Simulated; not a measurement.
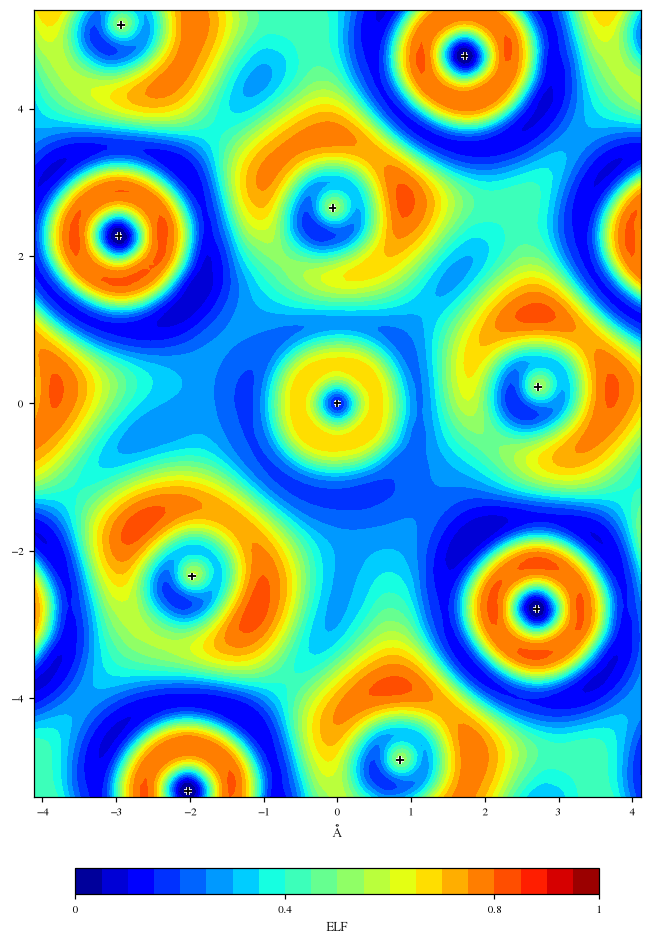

The electron localisation function on a plane through atoms (crosses mark nuclei in the plane).

Method: DFT PBE, scalar-relativistic, plane waves, PAW.

Candidates:
A. B8HN8 (cell charge −1, with a compensating background) (cell with a defect), a = 5.02 Å, b = 5.02 Å, c = 8.34 Å, α = 90.00°, β = 90.00°, γ = 120.00°. 
B. Zr7Si8Ru (cell with a defect), a = 6.53 Å, b = 6.53 Å, c = 7.54 Å, α = 73.29°, β = 73.29°, γ = 70.59°. Computed without spin polarisation.
C. SnO2, a = 4.83 Å, b = 4.83 Å, c = 3.24 Å, α = 90.00°, β = 90.00°, γ = 90.00°. Space group P4₂/mnm; a structure from a database of computed crystals, not necessarily the ambient phase.

Which system is this?

Answer. Candidate B: Zr7Si8Ru on the (11̄0) plane of the calculation cell, which holds Ru, Zr and Si. Zr–Si (2.73 Å): the ELF peaks at about 0.75 in the valence shell of Si, 0.9 Å from its nucleus, and is about 0.25 at the midpoint.

Wall-clock times: PBE cell relaxation (6 atoms), 42 s on one thread of Intel Xeon 6975P-C (Granite Rapids); PBE relaxation (2 runs, 16 to 17 atoms), 18 s to 8 min each on 4 threads of Intel Xeon at 2.7 GHz. Each time covers all that its run computed. The hosts were shared, and the program was a development build.
